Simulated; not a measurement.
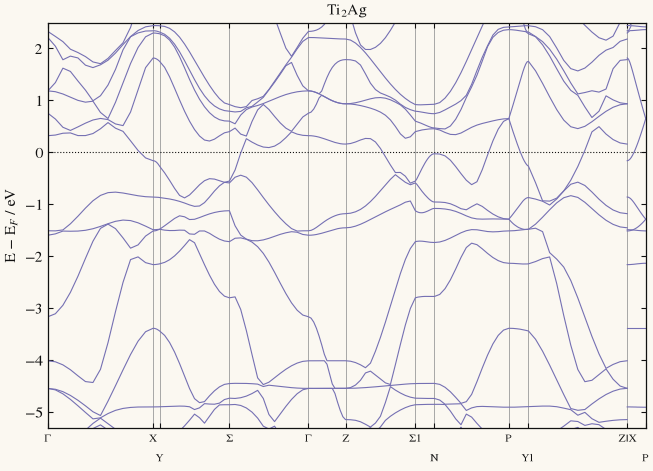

Describe the figure.

Band structure of Ti₂Ag, space group I4/mmm (No. 139), 3 atoms in the primitive cell (a = 2.945 Å, c = 11.824 Å (tetragonal axes)). Level of theory: PBEsol, built-in PAW, no spin polarisation, no spin-orbit coupling, 13×13×13 k mesh, 420 eV cutoff, Fermi-Dirac smearing of 0.05 eV. Energies are counted from the Fermi level.

A metal: 1 band crosses the Fermi level along this path. At Y1 the nearest levels lie 0.27 eV below and 1.75 eV above the Fermi level.

The PAW data sets were made with another functional. The cell is at −3 GPa in this functional. The cell comes from a database of computed structures, and whether it is the stable form of this composition wasn't checked. In reduced coordinates of the cell that was run, X is (−0.5, 0.5, 0), Y is (−0.5, 0.5, −0.031), Σ is (−0.266, 0.266, −0.266), Z is (0.5, 0.5, −0.5), Σ1 is (0.266, 0.734, −0.734), N is (0, 0.5, −0.5), P is (−0.25, 0.75, −0.25) and Y1 is (0.031, 0.969, −0.5).

The PBEsol band structure behind this (3 atoms in its input) took 22 s of wall time on 2 threads of Intel Xeon at 2.5 GHz (Skylake/Cascade Lake), with a peak memory of 0.52 GiB. The host was shared with other jobs. The program was a development build.
